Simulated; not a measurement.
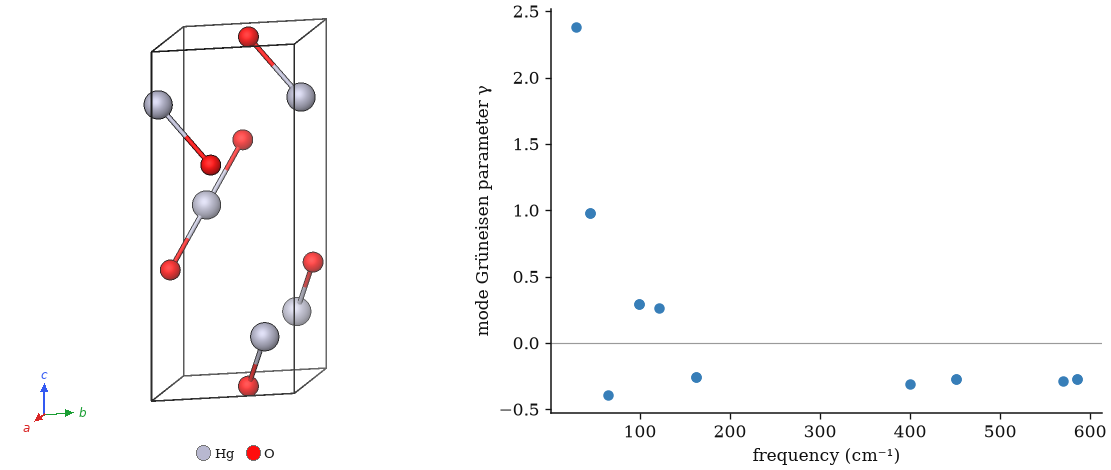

Plotted: mode Grüneisen parameters against frequency for HgO, space group P3_121 (No. 152). The cell is drawn beside the plot.

The given structure:
```xyz
6
Lattice="3.8098 0.0000 0.0000 -1.9049 3.2994 0.0000 0.0000 0.0000 9.0132" Properties=species:S:1:pos:R:3 pbc="T T T"
Hg    0.3953    0.6846    4.5066
Hg   -1.5097    2.6148    1.5022
Hg    3.0193    0.0000    7.5110
O     1.1154    1.9320    0.0000
O    -0.7895    1.3674    6.0088
O     1.5790    0.0000    3.0044
```

Calculation: mode Grüneisen parameters, minus d ln(frequency) over d ln(volume), from cells at 0.98 and 1.02 times the rest volume with shape and atoms relaxed, modes matched by rank; plane waves with PAW datasets, Γ-centred k mesh. Level: PBE, no spin polarisation.

```json
{"setting": "wave cutoff", "value": "420 eV"}
{"setting": "k mesh", "value": "9×9×4"}
{"setting": "occupations", "value": "fixed"}
{"setting": "phonon method", "value": "linear response"}
{"setting": "q mesh", "value": "1×1×1"}
```

Question: What range do the mode Grüneisen parameters cover, and does any mode soften under pressure?

Answer: They run from −0.39 to 2.38; 9 of the 15 modes have negative values and soften under compression.

Note: odd k mesh can miss points on the zone edge.

Wall-clock times: PBE cell relaxation (6 atoms), 17 s; PBE fixed-volume relaxation (2 runs, 6 atoms), 57 to 95 s each; PBE phonon run (3 runs), 6.7 to 8.9 min each. They ran on 2 threads (processor not recorded). Each time covers all that its run computed. The program was a development build.
